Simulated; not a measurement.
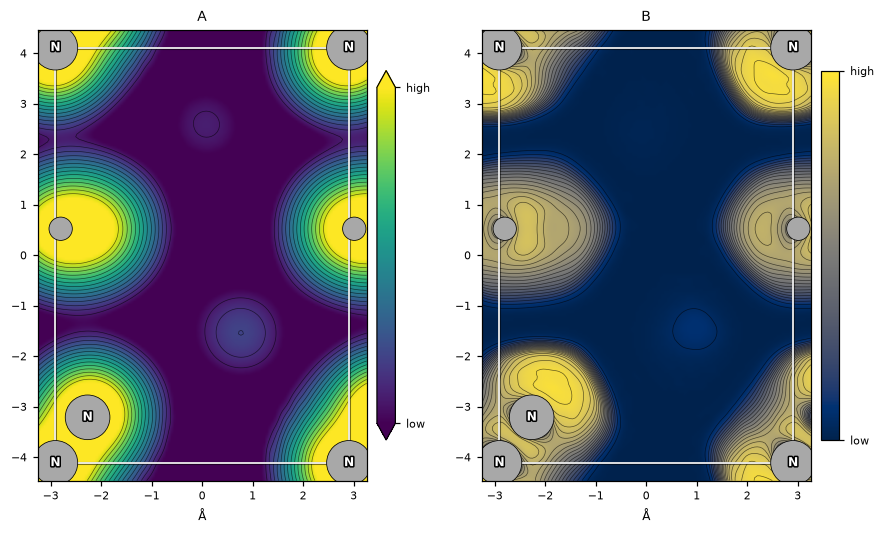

N: 2 fields on the (110) plane of the conventional cell, with unlabelled colour scales. Grey discs cover the atomic cores.

Space group P2₁3; a cell that goes back to a database of computed crystals (as listed there, or changed since), not necessarily the ambient phase.

All numbers below come from DFT PBEsol, plane waves, PAW.

Which field does each panel show? The fields are: electron localisation function and valence pseudo-density.

Answer. Panel A: valence pseudo-density. Panel B: electron localisation function. From the grid: N–N (1.11 Å): ρ at the midpoint is about 4.5 e/Å³; the ELF peaks at about 0.85 between the atoms (inside overlapping PAW spheres, so only a guide) (a multiple bond).

Cost: the run behind this (8 atoms in its input) took 1.1 s of wall time on one thread of Intel Xeon 6975P-C (Granite Rapids). The host was shared, and the program was a development build.
